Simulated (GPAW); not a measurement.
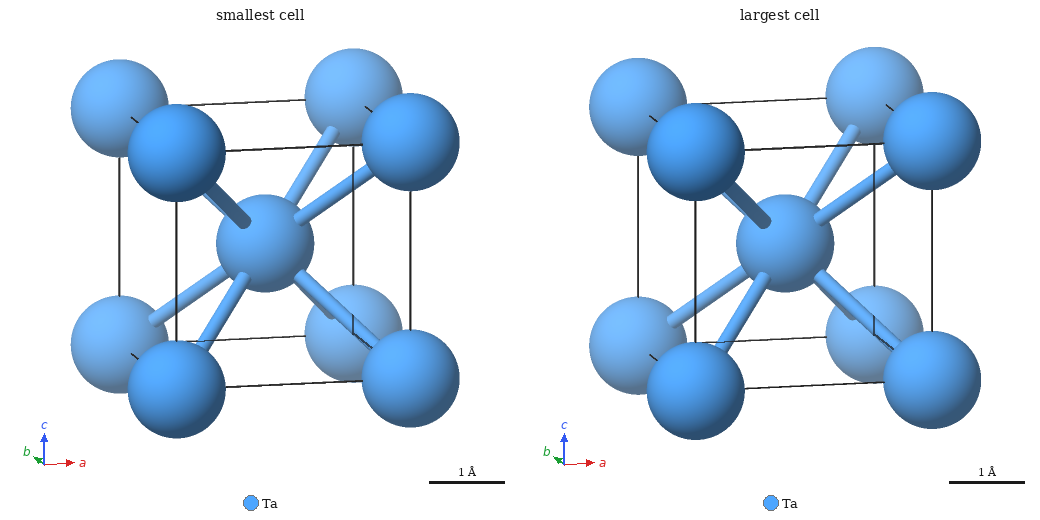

Ta, body-centred cubic (W type), space group Im-3m (No. 229), relaxed (cell and atoms, zero pressure) with five choices of dispersion term on top of PBEsol; the smallest and the largest of the relaxed conventional cells are drawn to one scale (sticks follow a distance rule). The start was a structure as deposited in the Crystallography Open Database.

Alike in all runs: GPAW 26.7.0; functional PBEsol; potentials PAW data sets generated in the run's folder for this functional; cutoff 600 eV; k mesh 11 × 11 × 11 on the run's cell of 1 atom; occupations fermi-dirac, width 0.05 eV; no spin polarisation; no spin-orbit coupling. All runs are metallic.

| level | volume (Å³/atom) | a (Å) |
| --- | --- | --- |
| none | 17.66 | 3.281 |
| D4 | 17.53 | 3.273 |
| D3 | 17.19 | 3.251 |
| D3(BJ)-ATM | ? | ? |
| D3(BJ) | 17.10 | 3.246 |

What does D3(BJ)-ATM give?

Answer. Volume 17.22 Å³/atom; a 3.253 Å. That is between D3 and D4 in volume.

Order the levels by the relaxed volume, smallest first.

Answer. D3(BJ) (17.10 Å³/atom), D3 (17.19 Å³/atom), D3(BJ)-ATM (17.22 Å³/atom), D4 (17.53 Å³/atom), none (17.66 Å³/atom). Rows within a few tenths of a per cent can't be told apart.

Caveat: later steps reuse the first step's grids; pairwise dispersion terms can overbind metals strongly; spin-orbit coupling is left out, which matters for Ta, if less for volumes and forces than for levels.

Time and hardware: 5 timed runs behind this needed 26 to 36 s of wall time each (median 33 s), on one thread of Intel Xeon Platinum 8488C (Sapphire Rapids). Of these: PBEsol+D3 cell relaxation, 26 s; PBEsol+D4 cell relaxation, 33 s; PBEsol cell relaxation, 35 s; PBEsol+D3(BJ) cell relaxation, 36 s. Each time covers all that its run computed. The hosts were shared with other jobs, which can slow a run.
